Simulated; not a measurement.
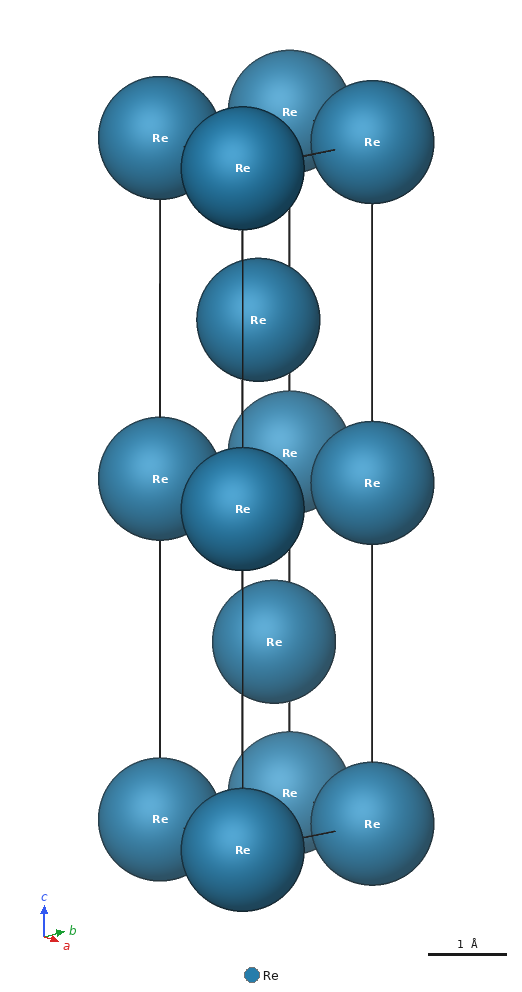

An orthographic spheres-only view of the structure, slightly off an axis. The wireframe shows the conventional unit cell.

How many atoms are there in one cell?

4 (rhenium), counting shared atoms by their share.

Which space group does it belong to?

P6_3/mmc (No. 194), with Re on 2a and Re on 2c.

What structure family is shown?

Double hexagonal close-packed (α-La type).

Origin of the cell: a structure listed in the Materials Project. The cell was then strained or its atoms displaced on purpose. It was set up as input for a calculation with the program.

The PBE phonon run behind this lasted 30 s of wall time on one thread (processor not recorded). The program was a development build.
